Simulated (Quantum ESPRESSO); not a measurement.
Co: band-structure run

Co (1 atom in the cell), computed with Kohn-Sham DFT of a periodic cell, PBE with rVV10, DFT+U, PseudoDojo 0.4.1 SR LDA standard (Quantum ESPRESSO 7.5).

The structure derives from a Materials Project entry. The run did not end well.

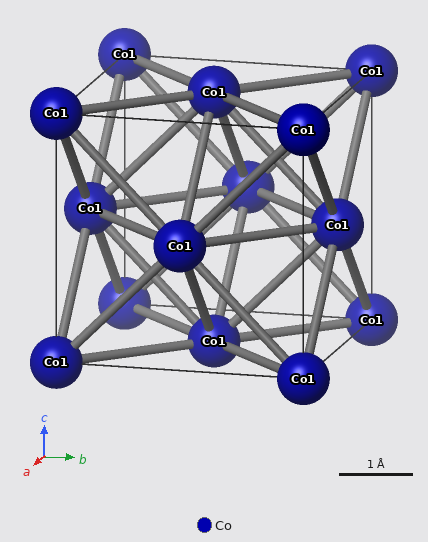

**Figure 1.** The structure as given in the input (ball-and-stick view of the cell 4 times as large as that of the calculation, set on its symmetry axes, seen slightly off an axis; atoms are numbered from 1 in the order of the input). Near neighbours in the crystal (not all of them lie inside the picture): Co has 12 Co at 2.48 Å.

Input file
```
&CONTROL
  calculation = 'scf'
  prefix = 'pwscf'
  outdir = './tmp'
  pseudo_dir = './pseudo'
  tprnfor = .true.
  tstress = .true.
  disk_io = 'low'
/
&SYSTEM
  ibrav = 0
  nat = 1
  ntyp = 1
  ecutwfc = 96
  nbnd = 18
  input_dft = 'sla+pw+pbx+pbc+vv10'
  occupations = 'smearing'
  smearing = 'mp'
  degauss = 0.01999163
  nspin = 2
  starting_magnetization(1) = 0.1176
  nosym = .true.
/
&ELECTRONS
  conv_thr = 2d-10
  electron_maxstep = 120
  mixing_beta = 0.3
/
ATOMIC_SPECIES
Co    58.9332 Co.upf
CELL_PARAMETERS bohr
   0.0000000000    3.3196010692    3.3196010692
   3.3196010692    0.0000000000    3.3196010692
   3.3196010692    3.3196010692    0.0000000000
ATOMIC_POSITIONS bohr
Co     0.0000000000    0.0000000000    0.0000000000
K_POINTS automatic
13 13 13 0 0 0
HUBBARD {ortho-atomic}
U Co-3d 6.2
```

Run on 1 thread of Intel Xeon (Granite Rapids), 128 GiB of memory available, shared host.

Launched with:
```bash
OMP_NUM_THREADS=1 pw.x -in pw.in > pw.out
```

What the program printed
```
This program is part of the open-source Quantum ESPRESSO suite
     for quantum simulation of materials; please cite
         "P. Giannozzi et al., J. Phys.:Condens. Matter 21 395502 (2009);
         "P. Giannozzi et al., J. Phys.:Condens. Matter 29 465901 (2017);
         "P. Giannozzi et al., J. Chem. Phys. 152 154105 (2020);
          URL
     in publications or presentations arising from this work. More details at

     IMPORTANT: XC functional enforced from input :
     Exchange-correlation= SLA+PW+PBX+PBC+VV10
                           (   1   4   3   4  26   0   0)
     Any further DFT definition will be discarded
     Please, verify this is what you really want

     Subspace diagonalization in iterative solution of the eigenvalue problem:
     a serial algorithm will be used

     G-vector sticks info
     --------------------
     sticks:   dense  smooth     PW     G-vecs:    dense   smooth      PW
     Sum         583     583    199                 9377     9377    1807

     Using Slab Decomposition

     bravais-lattice index     =            0
     lattice parameter (alat)  =       4.6946  a.u.
     unit-cell volume          =      73.1624 (a.u.)^3
     number of atoms/cell      =            1
     number of atomic types    =            1
     number of electrons       =        17.00
     number of Kohn-Sham states=           18
     kinetic-energy cutoff     =      96.0000  Ry
     charge density cutoff     =     384.0000  Ry
     scf convergence threshold =      2.0E-10
     mixing beta               =       0.3000
     number of iterations used =            8  plain     mixing
     Exchange-correlation= SLA+PW+PBX+PBC+VV10
                           (   1   4   3   4  26   0   0)
     Hubbard projectors: ortho-atomic
     Hubbard parameters of DFT+U (Dudarev formulation) in eV:
     U(Co-3d) =  6.2000

     Internal variables: lda_plus_u =T, lda_plus_u_kind = 0

     Internal variables: orbital_resolved =F, hub_pot_fix =F, apply_U = F

     celldm(1)=   4.694625  celldm(2)=   0.000000  celldm(3)=   0.000000
     celldm(4)=   0.000000  celldm(5)=   0.000000  celldm(6)=   0.000000

     crystal axes: (cart. coord. in units of alat)
               a(1) = (   0.000000   0.707107   0.707107 )
               a(2) = (   0.707107   0.000000   0.707107 )
               a(3) = (   0.707107   0.707107   0.000000 )

     reciprocal axes: (cart. coord. in units 2 pi/alat)
               b(1) = ( -0.707107  0.707107  0.707107 )
               b(2) = (  0.707107 -0.707107  0.707107 )
               b(3) = (  0.707107  0.707107 -0.707107 )

     PseudoPot. # 1 for Co read from file:
     Co.upf
     Pseudo is Norm-conserving + core correction, Zval = 17.0
     Generated using ONCVPSP code by D. R. Hamann
     Using radial grid of 1372 points,  6 beta functions with:
                l(1) =   0
                l(2) =   0
                l(3) =   1
                l(4) =   1
                l(5) =   2
                l(6) =   2

     atomic species   valence    mass     pseudopotential
     Co               17.00    58.93320     Co( 1.00)

     Starting magnetic structure
     atomic species   magnetization
     Co              0.118

     No symmetry found

   Cartesian axes

     site n.     atom                  positions (alat units)
         1        Co     tau(   1) = (   0.0000000   0.0000000   0.0000000  )

     number of k points=  1099  Methfessel-Paxton smearing, width (Ry)=  0.0200

     Number of k-points >= 100: set verbosity='high' to print them.

     Dense  grid:     9377 G-vectors     FFT dimensions: (  30,  30,  30)

     Generating pointlists ...
     new r_m :   0.4125 (alat units)  1.9365 (a.u.) for type    1

     Initial potential from superposition of free atoms

     starting charge      16.9998, renormalised to      17.0000

Carrying out rVV10 run using the following parameters:
Nqs =      20    Nr_points =    1024   r_max =   100.000
b_value =  6.30000    beta =  0.00901
     q_mesh =  0.00010000  0.00030000  0.00058939  0.00100810
               0.00161396  0.00249058  0.00375900  0.00559430
               0.00824984  0.01209221  0.01765183  0.02569619
               0.03733578  0.05417739  0.07854596  0.11380545
               0.16482331  0.23864234  0.34545298  0.50000000

Gradients computed in Reciprocal space

     STARTING HUBBARD OCCUPATIONS:

     =================== HUBBARD OCCUPATIONS ===================
     ------------------------ ATOM    1 ------------------------
     Tr[ns(  1)] (up, down, total) =   5.00000  2.00000  7.00000
     Atomic magnetic moment for atom   1 =   3.00000
     SPIN  1
     eigenvalues:
       1.000  1.000  1.000  1.000  1.000
     eigenvectors (columns):
       1.000  0.000  0.000  0.000  0.000
       0.000  1.000  0.000  0.000  0.000
       0.000  0.000  1.000  0.000  0.000
       0.000  0.000  0.000  1.000  0.000
       0.000  0.000  0.000  0.000  1.000
     occupation matrix ns (before diag.):
       1.000  0.000  0.000  0.000  0.000
       0.000  1.000  0.000  0.000  0.000
       0.000  0.000  1.000  0.000  0.000
       0.000  0.000  0.000  1.000  0.000
       0.000  0.000  0.000  0.000  1.000
     SPIN  2
     eigenvalues:
       0.400  0.400  0.400  0.400  0.400
     eigenvectors (columns):
       1.000  0.000  0.000  0.000  0.000
       0.000  1.000  0.000  0.000  0.000
       0.000  0.000  1.000  0.000  0.000
       0.000  0.000  0.000  1.000  0.000
       0.000  0.000  0.000  0.000  1.000
     occupation matrix ns (before diag.):
       0.400  0.000  0.000  0.000  0.000
       0.000  0.400  0.000  0.000  0.000
       0.000  0.000  0.400  0.000  0.000
       0.000  0.000  0.000  0.400  0.000
       0.000  0.000  0.000  0.000  0.400

     Number of occupied Hubbard levels =    7.0000

     Atomic wfc used for Hubbard projectors are orthogonalized

     Starting wfcs are   10 randomized atomic wfcs +    8 random wfcs

     Self-consistent Calculation

     iteration #  1     ecut=    96.00 Ry     beta= 0.30
     Davidson diagonalization with overlap
     ethr =  1.00E-02,  avg # of iterations =  5.9

     =================== HUBBARD OCCUPATIONS ===================
     ------------------------ ATOM    1 ------------------------
     Tr[ns(  1)] (up, down, total) =   4.91671  2.86522  7.78193
     Atomic magnetic moment for atom   1 =   2.05150
     SPIN  1
     eigenvalues:
       0.980  0.980  0.980  0.988  0.988
     eigenvectors (columns):
      -0.000 -0.000  0.000 -0.421 -0.907
       0.380 -0.739  0.556 -0.000 -0.000
       0.244 -0.500 -0.831  0.000 -0.000
       0.000 -0.000 -0.000 -0.907  0.421
       0.892  0.451 -0.009 -0.000 -0.000
     occupation matrix ns (before diag.):
       0.988  0.000  0.000 -0.000  0.000
       0.000  0.980 -0.000  0.000 -0.000
       0.000 -0.000  0.980 -0.000 -0.000
      -0.000  0.000 -0.000  0.988 -0.000
       0.000 -0.000 -0.000 -0.000  0.980
     SPIN  2
     eigenvalues:
       0.515  0.515  0.612  0.612  0.612
     eigenvectors (columns):
      -0.115  0.993 -0.000  0.000  0.000
      -0.000  0.000 -0.727 -0.657  0.200
       0.000  0.000  0.686 -0.712  0.150
      -0.993 -0.115  0.000 -0.000  0.000
       0.000 -0.000  0.044  0.246  0.968
     occupation matrix ns (before diag.):
       0.515 -0.000 -0.000 -0.000  0.000
      -0.000  0.612  0.000 -0.000  0.000
      -0.000  0.000  0.612  0.000  0.000
      -0.000 -0.000  0.000  0.515  0.000
       0.000  0.000  0.000  0.000  0.612

     Number of occupied Hubbard levels =    7.7819

     Threshold (ethr) on eigenvalues was too large:
     Diagonalizing with lowered threshold

     Davidson diagonalization with overlap
     ethr =  9.34E-05,  avg # of iterations =  2.1

     total energy              =    -305.90602807 Ry
     estimated scf accuracy    <       0.01580253 Ry

     total magnetization       =     1.98 Bohr mag/cell
     absolute magnetization    =     2.10 Bohr mag/cell

     iteration #  2     ecut=    96.00 Ry     beta= 0.30
     Davidson diagonalization with overlap
     ethr =  9.30E-05,  avg # of iterations =  1.0

     total energy              =    -305.91552581 Ry
     estimated scf accuracy    <       0.02283044 Ry

     total magnetization       =     1.88 Bohr mag/cell
     absolute magnetization    =     2.00 Bohr mag/cell

     iteration #  3     ecut=    96.00 Ry     beta= 0.30
     Davidson diagonalization with overlap
     ethr =  9.30E-05,  avg # of iterations =  1.0

     total energy              =    -305.92241486 Ry
     estimated scf accuracy    <       0.02150277 Ry

     total magnetization       =     1.88 Bohr mag/cell
     absolute magnetization    =     2.01 Bohr mag/cell

     iteration #  4     ecut=    96.00 Ry     beta= 0.30
     Davidson diagonalization with overlap
     ethr =  9.30E-05,  avg # of iterations =  1.0

     total energy              =    -305.93721669 Ry
     estimated scf accuracy    <       0.02297826 Ry

     total magnetization       =     1.88 Bohr mag/cell
     absolute magnetization    =     2.01 Bohr mag/cell

     iteration #  5     ecut=    96.00 Ry     beta= 0.30
     Davidson diagonalization with overlap
     ethr =  9.30E-05,  avg # of iterations =  1.0

     total energy              =    -305.95966780 Ry
     estimated scf accuracy    <       0.02046499 Ry

     total magnetization       =     1.76 Bohr mag/cell
     absolute magnetization    =     1.96 Bohr mag/cell

     iteration #  6     ecut=    96.00 Ry     beta= 0.30
     Davidson diagonalization with overlap
     ethr =  9.30E-05,  avg # of iterations =  1.0

     total energy              =    -305.96945342 Ry
     estimated scf accuracy    <       0.01029462 Ry

     total magnetization       =     1.75 Bohr mag/cell
     absolute magnetization    =     1.89 Bohr mag/cell

     iteration #  7     ecut=    96.00 Ry     beta= 0.30
     Davidson diagonalization with overlap
     ethr =  6.06E-05,  avg # of iterations =  1.0

     total energy              =    -305.97084551 Ry
     estimated scf accuracy    <       0.00985112 Ry

     total magnetization       =     1.75 Bohr mag/cell
     absolute magnetization    =     1.89 Bohr mag/cell

     iteration #  8     ecut=    96.00 Ry     beta= 0.30
     Davidson diagonalization with overlap
     ethr =  5.79E-05,  avg # of iterations =  1.0

     total energy              =    -305.94567916 Ry
     estimated scf accuracy    <       0.01234454 Ry

     total magnetization       =     1.75 Bohr mag/cell
     absolute magnetization    =     1.87 Bohr mag/cell

     iteration #  9     ecut=    96.00 Ry     beta= 0.30
     Davidson diagonalization with overlap
     ethr =  5.79E-05,  avg # of iterations =  1.0

     total energy              =    -305.95681120 Ry
     estimated scf accuracy    <       0.00862279 Ry

     total magnetization       =     1.74 Bohr mag/cell
     absolute magnetization    =     2.04 Bohr mag/cell

     iteration # 10     ecut=    96.00 Ry     beta= 0.30
     Davidson diagonalization with overlap
     ethr =  5.07E-05,  avg # of iterations =  1.1

     total energy              =    -305.94552507 Ry
     estimated scf accuracy    <       0.00932050 Ry

     total magnetization       =     1.75 Bohr mag/cell
     absolute magnetization    =     1.85 Bohr mag/cell

     iteration # 11     ecut=    96.00 Ry     beta= 0.30
     Davidson diagonalization with overlap
     ethr =  5.07E-05,  avg # of iterations =  2.1

     total energy              =    -305.97095756 Ry
     estimated scf accuracy    <       0.01005866 Ry

     total magnetization       =     1.81 Bohr mag/cell
     absolute magnetization    =     1.83 Bohr mag/cell

     iteration # 12     ecut=    96.00 Ry     beta= 0.30
     Davidson diagonalization with overlap
     ethr =  5.07E-05,  avg # of iterations =  1.0

     total energy              =    -305.91383371 Ry
     estimated scf accuracy    <       0.00889195 Ry

     total magnetization       =     1.84 Bohr mag/cell
     absolute magnetization    =     1.86 Bohr mag/cell

     iteration # 13     ecut=    96.00 Ry     beta= 0.30
     Davidson diagonalization with overlap
     ethr =  5.07E-05,  avg # of iterations =  2.0

     total energy              =    -305.95934514 Ry
     estimated scf accuracy    <       0.00543187 Ry

     total magnetization       =     1.72 Bohr mag/cell
     absolute magnetization    =     1.99 Bohr mag/cell

     iteration # 14     ecut=    96.00 Ry     beta= 0.30
     Davidson diagonalization with overlap
     ethr =  3.20E-05,  avg # of iterations =  1.3

     total energy              =    -305.97228728 Ry
     estimated scf accuracy    <       0.00393858 Ry

     total magnetization       =     1.76 Bohr mag/cell
     absolute magnetization    =     1.84 Bohr mag/cell

     iteration # 15     ecut=    96.00 Ry     beta= 0.30
     Davidson diagonalization with overlap
     ethr =  2.32E-05,  avg # of iterations =  1.0

     total energy              =    -305.97775936 Ry
     estimated scf accuracy    <       0.00286776 Ry

     total magnetization       =     1.77 Bohr mag/cell
     absolute magnetization    =     1.81 Bohr mag/cell

     iteration # 16     ecut=    96.00 Ry     beta= 0.30
     Davidson diagonalization with overlap
     ethr =  1.69E-05,  avg # of iterations =  1.0

     total energy              =    -305.97829134 Ry
     estimated scf accuracy    <       0.00098776 Ry

     total magnetization       =     1.79 Bohr mag/cell
     absolute magnetization    =     1.82 Bohr mag/cell

     iteration # 17     ecut=    96.00 Ry     beta= 0.30
     Davidson diagonalization with overlap
     ethr =  5.81E-06,  avg # of iterations =  1.4

     total energy              =    -305.97872533 Ry
     estimated scf accuracy    <       0.00013418 Ry

     total magnetization       =     1.81 Bohr mag/cell
     absolute magnetization    =     1.84 Bohr mag/cell

     iteration # 18     ecut=    96.00 Ry     beta= 0.30
     Davidson diagonalization with overlap
     ethr =  7.89E-07,  avg # of iterations =  1.5

     total energy              =    -305.97880072 Ry
     estimated scf accuracy    <       0.00002300 Ry

     total magnetization       =     1.80 Bohr mag/cell
     absolute magnetization    =     1.83 Bohr mag/cell

     iteration # 19     ecut=    96.00 Ry     beta= 0.30
     Davidson diagonalization with overlap
     ethr =  1.35E-07,  avg # of iterations =  1.0

     total energy              =    -305.97873394 Ry
     estimated scf accuracy    <       0.00000418 Ry

     total magnetization       =     1.81 Bohr mag/cell
     absolute magnetization    =     1.84 Bohr mag/cell

     iteration # 20     ecut=    96.00 Ry     beta= 0.30
     Davidson diagonalization with overlap
     ethr =  2.46E-08,  avg # of iterations =  2.1

     total energy              =    -305.97879223 Ry
     estimated scf accuracy    <       0.00007394 Ry

     total magnetization       =     1.80 Bohr mag/cell
     absolute magnetization    =     1.83 Bohr mag/cell

     iteration # 21     ecut=    96.00 Ry     beta= 0.30
     Davidson diagonalization with overlap
     ethr =  2.46E-08,  avg # of iterations =  2.0

     total energy              =    -305.97874249 Ry
     estimated scf accuracy    <       0.00000151 Ry

     total magnetization       =     1.81 Bohr mag/cell
     absolute magnetization    =     1.84 Bohr mag/cell

     iteration # 22     ecut=    96.00 Ry     beta= 0.30
     Davidson diagonalization with overlap
```

Outcome

| quantity | value |
| --- | --- |
| outcome | stopped at the time limit |
| space group (tolerance 0.01 Å) | Fm-3m (225) |
| wall time | 10 min |
| peak memory | 1 GiB |

Settings noted for this run: nosym set to true; smearing set to methfessel-paxton (from fermi-dirac); width set to 0.272 (from 0.025). The run was cut off by its time limit, so the output is incomplete. Also noted for this run: potentials made for another functional. Points of doubt noted for this run: potentials made for another functional.
